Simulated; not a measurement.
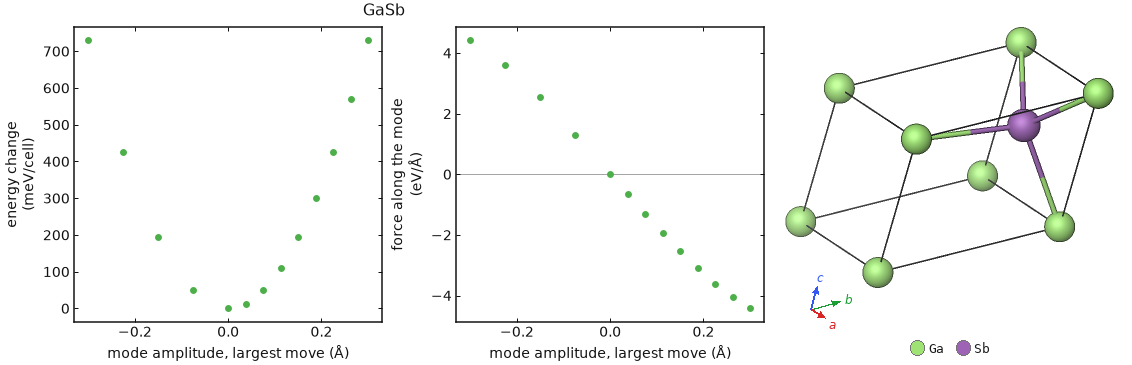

The picture above shows the energy change and force along the mode against mode amplitude for GaSb, space group F-43m (No. 216). The cell is drawn beside the plot.

The given structure:
```yaml
crystal:
  lattice:
    - [0.00000, 3.10692, 3.10692]
    - [3.10692, 0.00000, 3.10692]
    - [3.10692, 3.10692, 0.00000]
  atoms:
    - { symbol: Ga, position: [0.00000, 0.00000, 0.00000] }
    - { symbol: Sb, position: [0.75000, 0.75000, 0.75000] }
```

Displacement pattern for amplitude 1 (x, y, z for each atom, in the order of the cell):
```tsv
atom	x	y	z
Ga1	0.00	1.00	0.00
Sb2	0.00	-0.57	0.00
```

Computed with an electronic-structure code: a normal mode of the cell frozen into a crystal at growing amplitude, by plane-wave density functional theory with PAW datasets, free energies less that of the undisturbed cell; scalar-relativistic. Level: PBE, no spin polarisation.

```json
{"setting": "wave cutoff", "value": "420 eV"}
{"setting": "k mesh", "value": "16×16×16"}
{"setting": "occupations", "value": "Gaussian"}
{"setting": "smearing width", "value": "0.15 eV"}
{"setting": "k shift", "value": "(0, 0, 0) (mesh steps)"}
{"setting": "start", "value": "relaxed"}
```

The points at mode amplitude −0.225, −0.075, 0.15 and 0.3 follow from computed ones by symmetry.

**Does the undistorted structure sit at the bottom of the curve?**

Yes: the energy rises on both sides of the starting structure, which is therefore a minimum along this path.

**Read off the course of the force along the mode.**

It falls from 4.42 eV/Å at mode amplitude −0.3000 Å to −4.42 eV/Å at 0.3000 Å, and changes sign near 0.000 Å.

**What does the calculation give for the harmonic force constant k (E = k x²/2 near the start)?**

17.7 eV/Å².

Time and hardware: 9 of the runs behind this (PBE single point; inputs of 2 atoms) needed 7.8 to 94 s of wall time each (median 70 s), on 1 to 2 threads of Intel Xeon 6975P-C (Granite Rapids) or Intel Xeon at 2.5 GHz (Skylake/Cascade Lake). Launch command of the longest: `dft run input.yaml --threads 2 --pin off --max-ram 5120MiB --backend cpu --events-out ev --progress --plain --runs-dir out`. The hosts were shared with other jobs. The program was a development build.
